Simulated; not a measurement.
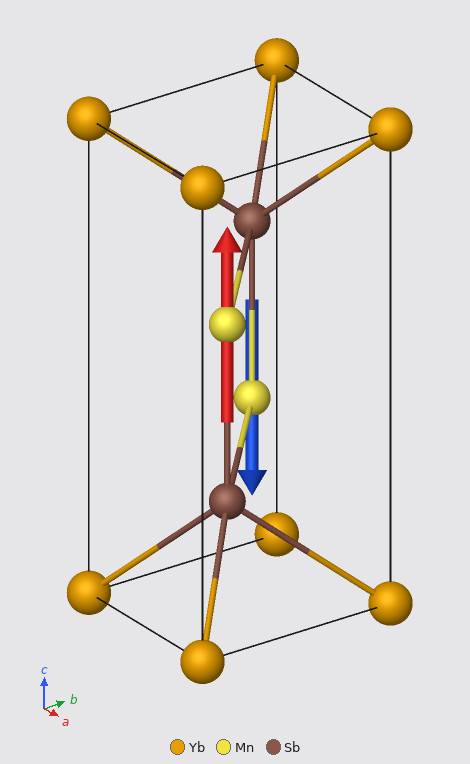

A ball-and-stick rendering, viewed slightly off an axis. Lines trace the edges of the cell (the run's own, in a reduced setting). Arrows are the site magnetic moments above 0.25 μB; longer means larger, and red and blue are up and down (without spin-orbit coupling the axis itself is arbitrary).

This is the state reached for YbMn₂Sb₂. Calculation details: unnamed code, DFT r2SCAN, scalar-relativistic, plane waves, PAW; a basis cut at 500 eV, k-points about 0.22 Å⁻¹ apart, Gaussian smearing of 0.05 eV, collinear spins.

Q: Read the magnetic state from the picture.

A: Antiferromagnetic (within this cell). Site moments: 1 Mn +4.2 μB and 1 Mn −4.2 μB. The net spin moment of the whole cell is 0.0 μB.

Source of the structure: a structure as deposited in the Crystallography Open Database. The cell was then strained or its atoms displaced on purpose. The program was used for an electronic-structure calculation on it.

Timing: the r2SCAN single point behind this (5 atoms in its input) needed 87 s of wall time on 4 threads of Intel Xeon Platinum 8488C (Sapphire Rapids), with a peak memory of 1.6 GiB. The host was shared with other jobs. The program was a development build.
